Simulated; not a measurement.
# Single-point calculation, with input and output: SrCd$_{2}$As$_{2}$

SrCd$_{2}$As$_{2}$ (10 atoms in the cell), computed with DFT PBE, scalar-relativistic, plane waves, PAW, no spin polarisation.

The structure derives from a Materials Project entry. It belongs to a series of runs on one base structure; here: the crystal opened by +6.00 A across the cut. Figures and captions count atoms from 1; the log counts them from 0 in places.

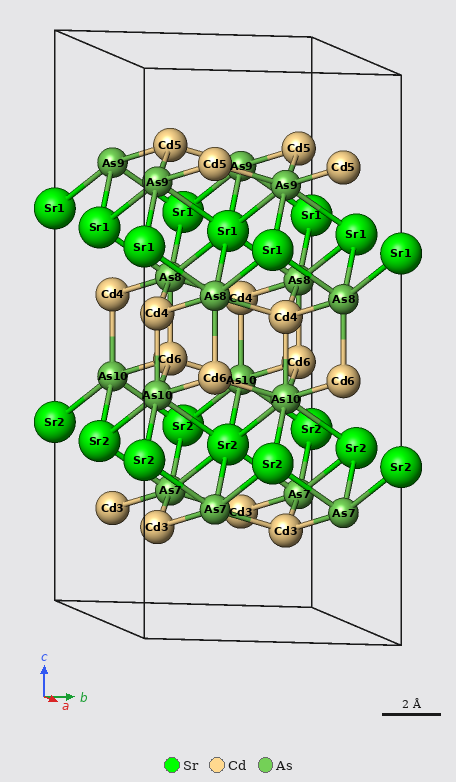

Fig. 1: The input geometry (ball-and-stick view of the 2 × 2 repeat of the cell, with the vacuum cut short, seen slightly off an axis; atoms are numbered from 1 in the order of the input). An atom can appear more than once, as a periodic image. Near neighbours in the periodic cell (some may lie outside the picture): Sr has 6 As at 3.21 Å; Cd has 3 As at 2.75 Å; Cd has 4 As at 2.75 to 2.87 Å; As has 3 Cd at 2.75 Å and 3 Sr at 3.21 Å; As has 4 Cd at 2.75 to 2.87 Å and 3 Sr at 3.21 Å.

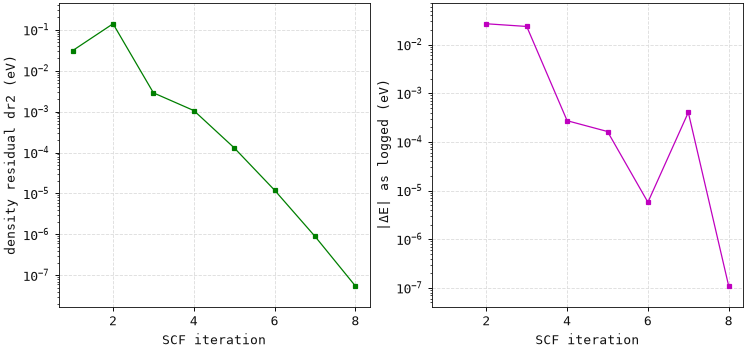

Fig. 2: Convergence of the self-consistent field: density residual dr2 and size of the energy change against the SCF iteration. The residual comes down, with one marked jump up, by a factor of about 5, at step 2.

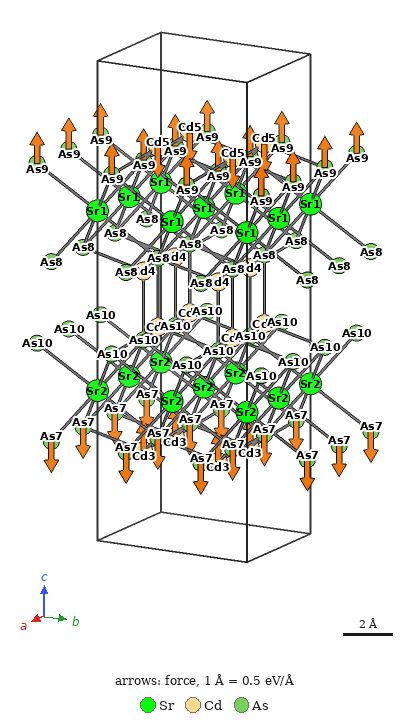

Fig. 3: Forces on the atoms as orange arrows (ball-and-stick view of the 2 × 2 repeat of the cell, with the vacuum cut short, seen slightly off an axis; bonded neighbours outside the cell are drawn too; atoms are numbered from 1 in the order of the input); the smallest are left out. The largest act on As7, As9 (0.67 eV/Å); Cd3, Cd5 (0.66 eV/Å). The geometry is not a stationary point of this energy.

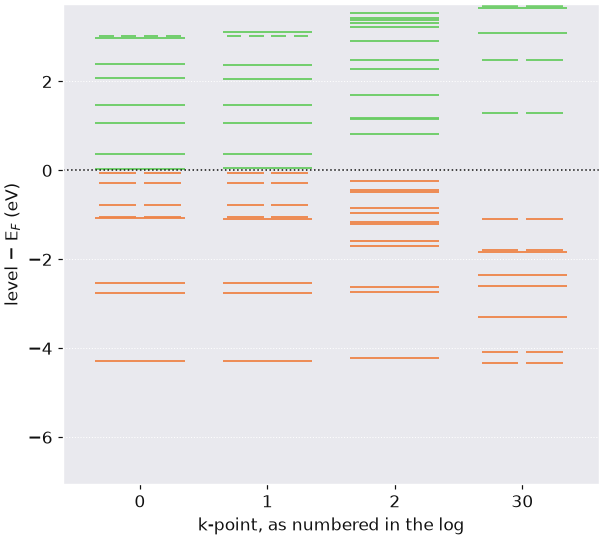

Fig. 4: Kohn–Sham levels near the Fermi level (dotted) at the few k-points that the log prints; levels within 0.02 eV of each other stand side by side. Among these points the highest filled and lowest empty levels are 0.08 eV apart, which is the gap on the mesh.

These pictures come from the run below.

## Input file
```yaml
crystal:
  lattice:
    - [-4.5154644998, 0.0, 0.0]
    - [-2.2577322499, -3.9105069667, 0.0]
    - [0.0, 0.0, 20.9754094722]
  atoms:
    - { symbol: Sr, position: [1.0, 1.0, 0.5354630678] }
    - { symbol: Sr, position: [1.0, 1.0, 0.1784876893] }
    - { symbol: Cd, position: [0.3333333333, 0.3333333333, 0.0473260339] }
    - { symbol: Cd, position: [0.3333333333, 0.3333333333, 0.4043014124] }
    - { symbol: Cd, position: [0.6666666667, 0.6666666667, 0.6666247232] }
    - { symbol: Cd, position: [0.6666666667, 0.6666666667, 0.3096493447] }
    - { symbol: As, position: [0.6666666667, 0.6666666667, 0.0893380991] }
    - { symbol: As, position: [0.6666666667, 0.6666666667, 0.4463134777] }
    - { symbol: As, position: [0.3333333333, 0.3333333333, 0.6246126579] }
    - { symbol: As, position: [0.3333333333, 0.3333333333, 0.2676372794] }
basis:
  ecutwfc: 420
kpoints:
  mp_grid: { grid: [9, 9, 3] }
hamiltonian:
  xc: pbe
scf:
  occupations: { method: gaussian, width: 0.03 }
output:
  forces: true
  stress: true
  eigenvalues: true
```

Command:
```bash
dft run input.yaml --threads 2 --pin off --max-ram 5120MiB --backend cpu --events-out ev --progress --plain --runs-dir out
```

## Output
```
Engine: dft, aarch64-unknown-linux-gnu
Pseudopotentials: kind: paw
Pseudopotential: Sr, paw, valence charge 10, recommended cutoff 420 eV (normal), Sr.paw
Pseudopotential: Cd, paw, valence charge 20, recommended cutoff 420 eV (normal), Cd.paw
Pseudopotential: As, paw, valence charge 15, recommended cutoff 420 eV (normal), As.paw
Functional definition: PBE
  parameter kappa = 0.804
  parameter beta = 0.06672455060314922
  exchange = pbe_x(kappa = kappa, mu = beta*pi^2/3)
  correlation = pbe_c(beta = beta)
Crystal: 10 atoms, lattice volume = 370.379 Å³
Basis set: ecut = 420 eV, 7241 PW (Γ), exchange–correlation on 64×64×288 points (8 copies of the dense FFT grid, shifted against one another)
Bands: 96, of which v1, the nominal top of the filled ones, is band 80 counted from 1 (79 counted from 0)
Symmetry: 12 space group operations
Space group: P-3m1 (ITA 164), of the structure as read, at distance tolerance 7.2e-5 Å
k-points: 31 of 243
Non-local potential: Sr, projectors of the file, l = 0: 3, l = 1: 2, l = 2: 2
Non-local potential: Cd, projectors of the file, l = 0: 3, l = 1: 2, l = 2: 2, l = 3: 1
Non-local potential: As, projectors of the file, l = 0: 2, l = 1: 2, l = 2: 3, l = 3: 1
PAW form: soft (Blöchl's): semilocal exchange-correlation on the pseudo side does not see the compensation charge
PAW one-centre angular grid: Sr, 110 points (default); XC on 64 Gauss nodes
PAW one-centre angular grid: Cd, 590 points (default); XC on 64 Gauss nodes
PAW one-centre angular grid: As, 590 points (default); XC on 64 Gauss nodes
Initial density: superposition of atomic densities (neutral atoms: chi_scale 0, normalization atom), corrected by the library's trained network
Initial wavefunctions: pseudopotential atomic-orbital guess
Functional: x = pbe(κ = 0.804, μ = 0.2195149727645171), c = pbe(β = 0.06672455060314922)
SCF iter   1: F=—  HF=-59536.097649 eV  |F-HF|=—  |Δ(HF+E_count)|=         —  Δρ=2.00e-3  dr2=3.09e-2  ethr=1.77e-3  ⟨swp⟩=8.5  Hψ=13155  notcnv=0  defer=48
preconditioner: auto → LDOS  [insulator: Δε(μ)=0.060 eV  Ē_g=11.480 eV  σ=0.030 eV  W_gap=0.82  n_scr=80 (ndim 8)  ℏωp=17.7 eV  f_vac=0.280  D(μ)=0.37/eV (n_scr^D=2)  ε∞_Penn≈3.4  β→1.0]
SCF iter   2: F=—  HF=-59536.124391 eV  |F-HF|=—  |Δ(HF+E_count)|=   2.67e-2  Δρ=2.04e-3  dr2=1.40e-1  ethr=1.93e-5  ⟨swp⟩=3.0  Hψ=5389  notcnv=0  defer=300
preconditioner: auto → Resta (q_TF=auto, 2.372 Å⁻¹)  ε∞=3.4  [insulator: Δε(μ)=0.120 eV  Ē_g=11.438 eV  σ=0.030 eV  W_gap=0.99  n_scr=80 (ndim 8)  ℏωp=17.7 eV  f_vac=0.278  D(μ)=0.02/eV (n_scr^D=0)  ε∞_Penn≈3.4  vacuum switching on, ρ_ref=9.5e-3 e/Å³  β→0.5]
SCF iter   3: F=—  HF=-59536.100873 eV  |F-HF|=—  |Δ(HF+E_count)|=   2.35e-2  Δρ=6.43e-4  dr2=2.87e-3  ethr=1.93e-5  ⟨swp⟩=2.6  Hψ=4007  notcnv=0  defer=300
SCF iter   4: F=—  HF=-59536.101145 eV  |F-HF|=—  |Δ(HF+E_count)|=   2.72e-4  Δρ=2.07e-4  dr2=1.06e-3  ethr=1.79e-6  ⟨swp⟩=2.1  Hψ=4348  notcnv=0  defer=207
automatic band count: iteration 4 solves 93 bands in place of 96: the levels show a gap, and the empty bands left out lie too high to hold charge; the band table lists the bands solved (type scf.n_extra_bands for more)
SCF iter   5: F=—  HF=-59536.100982 eV  |F-HF|=—  |Δ(HF+E_count)|=   1.63e-4  Δρ=8.66e-5  dr2=1.30e-4  ethr=6.65e-7  ⟨swp⟩=2.0  Hψ=3019  notcnv=0  defer=207
SCF iter   6: F=—  HF=-59536.100976 eV  |F-HF|=—  |Δ(HF+E_count)|=   5.74e-6  Δρ=2.56e-5  dr2=1.20e-5  ethr=8.10e-8  ⟨swp⟩=2.0  Hψ=3569  notcnv=0  defer=207
SCF iter   7: F=—  HF=-59536.101379 eV  |F-HF|=—  |Δ(HF+E_count)|=   4.03e-4  Δρ=1.33e-5  dr2=8.94e-7  ethr=7.50e-9  ⟨swp⟩=2.0  Hψ=3656  notcnv=0  defer=207
SCF iter   8: F=-59536.101379 eV  HF=-59536.101379 eV  |F-HF|=1.23e-8  |Δ(HF+E_count)|=   1.09e-7  Δρ=3.79e-6  dr2=5.48e-8  ethr=6.25e-11  ⟨swp⟩=11.4  Hψ=14493  notcnv=0
SCF 1 converged in 8 iterations: F = -59536.101379 eV  dr2 = 5.48e-8
  greatest PAW one-centre occupation: 1.000 electrons in one spin orbital (limit 2), on the Cd atom at site 5 (counted from 0), in its partial waves of l = 0
SCF converged after 8 iterations
Free energy (F): -59536.101379 eV
Harris-Foulkes:  -59536.101379 eV  (|F-HF|=1.23e-8)
Internal energy: -59536.101319 eV  (E = F + TS)
E sigma→0 (E₀):  -59536.101349 eV
Entropy (-TS):   -0.000060 eV (-0.006 meV/atom)
Fermi energy:    5.875790 eV
--- Per-component energies (eV) ---
  E_band       = -3622.986741
  E_kinetic    = 2918.413378
  E_local      = -59455.755397  (includes V_loc(G=0)·N_el)
  E_nonlocal   = -2147.321386
  E_hartree    = 28950.247407
  E_xc         = -1369.236467
  E_vxc        = -1525.958953  (∫ρ·V_xc dr)
  E_paw        = -29062.241366  (= ΣΔE_a)
  E_vpaw       = -1312.826170  (= ΣTr[D̂ρ^β])
  E_aug_tail   = 0.000078  (compensation charges beyond the density's cutoff)
  E_ewald      = 629.792433
  E_smearing   = -0.000060  (= −TS)
  E_closure    = -0.000000  (closes the sum)
  Σ components = -59536.101379   (vs F -59536.101379, Δ=0.00e0)
--- Forces (eV/Å), atoms counted from 1 ---
  atom   1  Sr    -0.00000000    -0.00000000    -0.01798775
  atom   2  Sr     0.00000000     0.00000000     0.01798775
  atom   3  Cd     0.00000000    -0.00000000     0.65534329
  atom   4  Cd     0.00000000    -0.00000000     0.00076493
  atom   5  Cd    -0.00000000     0.00000000    -0.65534329
  atom   6  Cd     0.00000000     0.00000000    -0.00076493
  atom   7  As    -0.00000000    -0.00000000    -0.66958276
  atom   8  As     0.00000000     0.00000000    -0.00556934
  atom   9  As     0.00000000     0.00000000     0.66958276
  atom  10  As     0.00000000    -0.00000000     0.00556934
  max |Σ_I F_I| component: 5.12e-17 eV/Å
--- Stress (GPa, compression-positive) ---
       -0.842159      -0.000000      -0.000000
        0.000000      -0.842159      -0.000000
       -0.000000      -0.000000      -0.501407
  P = ⅓ Tr σ = -0.7286 GPa (-7.286 kbar)
--- Band table (eV; the first three rows and the last of 31) ---
  k-point 0: bands = ["-96.6867", "-96.6861", "-96.6808", "-96.6808", "-57.8129", "-57.8129", "-57.7522", "-57.7475", "-57.7463", "-57.7463", "-57.7423", "-57.7423", "-57.7029", "-57.7029", "-57.7029", "-57.7029", "-29.4417", "-29.4417", "-28.9786", "-28.9786", "-28.9786", "-28.9786", "-28.9714", "-28.9714", "-28.9705", "-28.9705", "-28.9704", "-28.9704", "-28.8569", "-28.8569", "-28.8569", "-28.8569", "-28.8381", "-28.8381", "-28.8381", "-28.8381", "-28.8314", "-28.8314", "-11.5461", "-11.5454", "-11.4272", "-11.4272", "-11.4272", "-11.4272", "-5.1031", "-4.8761", "-4.5091", "-4.4921", "-2.8941", "-2.8941", "-2.8786", "-2.8786", "-2.6907", "-2.6907", "-2.6906", "-2.6906", "-2.5972", "-2.5972", "-2.5908", "-2.5603", "-2.5603", "-2.5602", "-2.5602", "-2.5548", "-2.4825", "-2.4351", "-2.3540", "-2.3540", "1.5790", "3.1251", "3.3324", "4.7936", "4.8358", "4.8358", "5.0921", "5.0921", "5.5877", "5.5877", "5.8277", "5.8277", "5.9118", "6.2370", "6.9492", "7.3500", "7.9429", "8.2618", "8.8584", "8.8884", "8.8884", "8.9069", "8.9069", "9.9076", "9.9076"]
  k-point 1: bands = ["-96.6867", "-96.6861", "-96.6808", "-96.6808", "-57.8129", "-57.8129", "-57.7522", "-57.7475", "-57.7463", "-57.7463", "-57.7423", "-57.7423", "-57.7029", "-57.7029", "-57.7029", "-57.7029", "-29.4417", "-29.4417", "-28.9786", "-28.9786", "-28.9786", "-28.9786", "-28.9714", "-28.9714", "-28.9705", "-28.9705", "-28.9704", "-28.9704", "-28.8569", "-28.8569", "-28.8569", "-28.8569", "-28.8381", "-28.8381", "-28.8381", "-28.8381", "-28.8314", "-28.8314", "-11.5461", "-11.5454", "-11.4272", "-11.4272", "-11.4272", "-11.4272", "-5.1031", "-4.8761", "-4.5091", "-4.4921", "-2.8941", "-2.8941", "-2.8786", "-2.8786", "-2.6907", "-2.6907", "-2.6906", "-2.6906", "-2.5972", "-2.5972", "-2.5908", "-2.5603", "-2.5603", "-2.5602", "-2.5602", "-2.5547", "-2.4825", "-2.4352", "-2.3540", "-2.3540", "1.5791", "3.1205", "3.3386", "4.7882", "4.8358", "4.8358", "5.0921", "5.0921", "5.5877", "5.5877", "5.8277", "5.8277", "5.9233", "6.2354", "6.9402", "7.3500", "7.9290", "8.2506", "8.8884", "8.8884", "8.9069", "8.9069", "8.9774", "9.7139", "9.9076"]
  k-point 2: bands = ["-96.6867", "-96.6861", "-96.6808", "-96.6808", "-57.8129", "-57.8129", "-57.7521", "-57.7480", "-57.7464", "-57.7458", "-57.7424", "-57.7423", "-57.7029", "-57.7029", "-57.7029", "-57.7029", "-29.4413", "-29.4413", "-28.9786", "-28.9786", "-28.9785", "-28.9785", "-28.9714", "-28.9713", "-28.9705", "-28.9705", "-28.9704", "-28.9704", "-28.8569", "-28.8569", "-28.8569", "-28.8569", "-28.8381", "-28.8381", "-28.8381", "-28.8381", "-28.8314", "-28.8314", "-11.5413", "-11.5407", "-11.4430", "-11.4429", "-11.4303", "-11.4303", "-5.0531", "-4.8400", "-4.4896", "-4.4778", "-2.8843", "-2.8811", "-2.8618", "-2.8561", "-2.6859", "-2.6856", "-2.6835", "-2.6834", "-2.6368", "-2.6000", "-2.5651", "-2.5644", "-2.5563", "-2.5563", "-2.5313", "-2.5204", "-2.4809", "-2.3794", "-2.3669", "-2.3550", "1.6567", "3.1420", "3.2443", "4.1706", "4.2902", "4.6757", "4.7252", "4.9152", "5.0367", "5.3919", "5.4397", "5.6416", "6.6968", "7.0212", "7.0530", "7.5643", "8.1572", "8.3646", "8.7869", "9.0888", "9.1938", "9.2571", "9.3104", "9.4257", "9.6616"]
  k-point 30: bands = ["-96.6864", "-96.6864", "-96.6808", "-96.6808", "-57.8129", "-57.8129", "-57.7510", "-57.7510", "-57.7469", "-57.7433", "-57.7433", "-57.7419", "-57.7029", "-57.7029", "-57.7029", "-57.7029", "-29.4382", "-29.4382", "-28.9786", "-28.9786", "-28.9775", "-28.9775", "-28.9712", "-28.9712", "-28.9704", "-28.9704", "-28.9702", "-28.9701", "-28.8568", "-28.8568", "-28.8563", "-28.8563", "-28.8382", "-28.8382", "-28.8376", "-28.8376", "-28.8313", "-28.8313", "-11.5164", "-11.5164", "-11.5158", "-11.5158", "-11.4996", "-11.4996", "-4.6560", "-4.6560", "-4.3156", "-4.3156", "-2.8370", "-2.7264", "-2.6873", "-2.6873", "-2.6661", "-2.6652", "-2.6210", "-2.6184", "-2.6184", "-2.5728", "-2.5728", "-2.5693", "-2.5693", "-2.5233", "-2.5232", "-2.4174", "-2.0299", "-2.0299", "-1.9393", "-1.9393", "1.5481", "1.5481", "1.7862", "1.7862", "2.5769", "3.2705", "3.5168", "4.0377", "4.0924", "4.0924", "4.7797", "4.7797", "7.1689", "7.1689", "8.3527", "8.3527", "8.9688", "9.5338", "9.5830", "9.5830", "9.9640", "9.9640", "10.3559", "10.5292", "10.6223"]
```

## Summary

```json
{"quantity": "outcome", "value": "converged"}
{"quantity": "space group (tolerance 0.01 Å)", "value": "P-3m1 (164)"}
{"quantity": "electrons treated", "value": "160"}
{"quantity": "free energy", "value": "−59536.1014 eV"}
{"quantity": "Fermi energy", "value": "5.876 eV"}
{"quantity": "gap on the k-point mesh", "value": "0.08 eV"}
{"quantity": "pressure", "value": "−0.73 GPa"}
{"quantity": "largest force (length of the vector)", "value": "0.670 eV/Å"}
{"quantity": "hardware", "value": "2 threads of Arm Neoverse N1, 16 GiB of memory available, shared host"}
{"quantity": "wall time", "value": "60 s (CPU time 2 min)"}
{"quantity": "peak memory", "value": "1.2 GiB"}
```
